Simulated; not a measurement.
**NClO: density, localisation and related maps**

Input

```
crystal:
  lattice:
    - [11.358527605, 0.0, 0.0]
    - [0.0, 5.086237811, 0.0]
    - [0.0, 0.0, 4.0168355012]
  atoms:
    - { symbol: "N", position: [0.6583285191, 0.25, 0.7042787627] }
    - { symbol: "N", position: [0.8416714809, 0.75, 0.2042787627] }
    - { symbol: "N", position: [0.3416714809, 0.75, 0.2957212373] }
    - { symbol: "N", position: [0.1583285191, 0.25, 0.7957212373] }
    - { symbol: Cl, position: [0.8478271325, 0.25, 0.5241912803] }
    - { symbol: Cl, position: [0.6521728675, 0.75, 0.0241912803] }
    - { symbol: Cl, position: [0.1521728675, 0.75, 0.4758087197] }
    - { symbol: Cl, position: [0.3478271325, 0.25, 0.9758087197] }
    - { symbol: O, position: [0.5955516738, 0.25, 0.4939906695] }
    - { symbol: O, position: [0.9044483262, 0.75, 0.9939906695] }
    - { symbol: O, position: [0.4044483262, 0.75, 0.5060093305] }
    - { symbol: O, position: [0.0955516738, 0.25, 0.0060093305] }
basis:
  ecutwfc: 500
kpoints:
  mp_grid: { grid: [4, 6, 8] }
hamiltonian:
  xc: r2scan
scf:
  occupations: { method: gaussian, width: 0.02 }
output:
  forces: true
  stress: true
  eigenvalues: true
  write_density: true
  write_potential: true
  elf: true
  volumetric_format: npy
relax:
  adjacent_minimum: "off"
  f_tol: 0.01
  max_steps: 80
  cell: { stress_tol: 0.05 }
```

Command:

```sh
dft run input.yaml --threads 1 --pin off --max-ram 2560MiB --backend cpu --events-out ev --progress --plain --runs-dir out
```

Below, planes, directions and counts refer to the conventional cell (a = 11.44 Å, b = 4.96 Å, c = 4.04 Å, α = 90.00°, β = 90.00°, γ = 90.00°).

The fields are those of the run's last geometry, not of the input's.

Space group Pnma; a cell that goes back to a database of computed crystals (as listed there, or changed since), not necessarily the ambient phase; started from the database_62 prototype, which need not be the ambient phase.

Level of theory: DFT r2SCAN, scalar-relativistic, plane waves, PAW.

In a PAW calculation such maps are meaningful between the atoms, not at the nuclei.

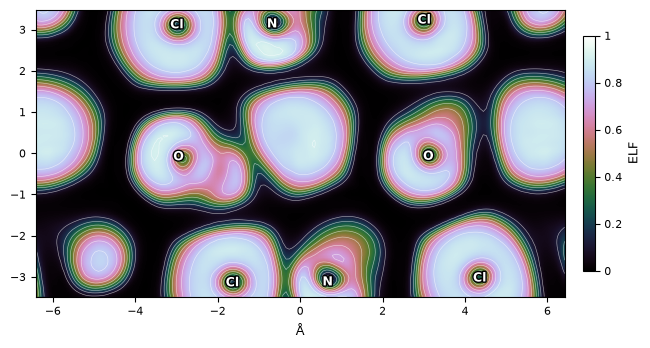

Figure 1. ELF on the (111) plane of the conventional cell.

Q: Describe what can be read from this map.

A:
- The section cuts through N, Cl and O sites.
- Atoms just off the plane (N, 0.6 Å away, Cl, 0.6 Å away and O, 0.8 Å away) can leave unmarked features too.
- N–Cl (2.31 Å): the ELF is about 0.45 at the midpoint and 0.35 at its lowest between the atoms.
- The ELF also peaks beside O and Cl, away from the bonds: lone-pair regions.

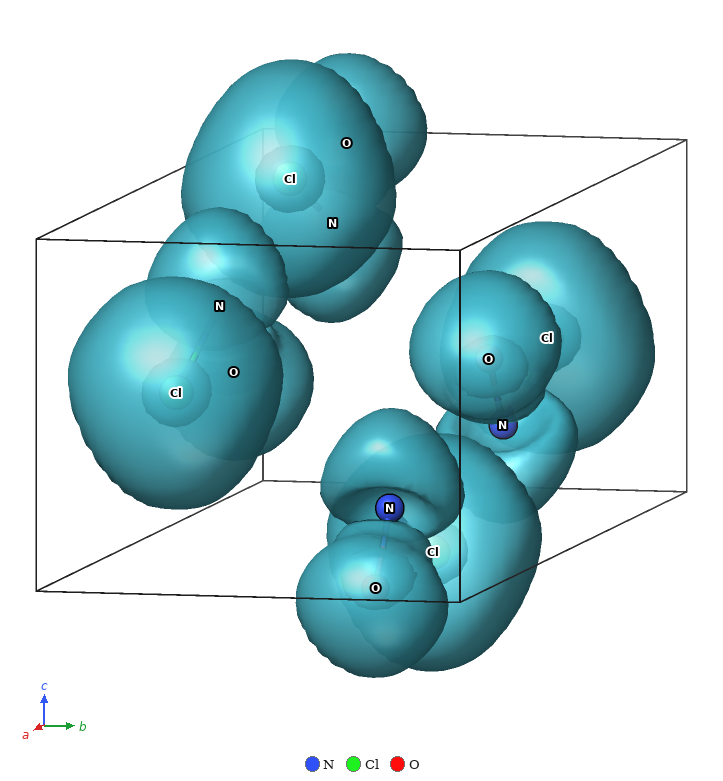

Figure 2. Isosurface of the ELF at 0.7 (cyan), seen slightly off an axis. Only the valence region is drawn (cores and ρ < 0.01 e/Å³ removed). Sticks mark near contacts.

Q: What do the ELF domains correspond to?

A: The surface consists of four regions on O in which the atom's valence shell and bonds are merged, four lobes on N, pointing away from the bonds (lone pairs) and four regions wrapped around Cl (the valence shell of each), counted in one cell of 12 atoms. Regions shared between cells count once. Profiles from the grid: N–O (1.10 Å): the ELF peaks at about 0.80 between the atoms (inside overlapping PAW spheres, so only a guide) (a multiple bond).

Q: Does the calculation make it a metal, or give it a gap?

A: It is gapped, with a Kohn–Sham gap of 2.2 eV at the computed k-points (the band edges may lie off the mesh, which would make the gap smaller).

Cost: the r2SCAN cell relaxation behind this (12 atoms in its input) took 15 min on one thread of Arm Neoverse V1, with a peak memory of 1.2 GiB. The host was shared, so the time is rough. The program was a development build.
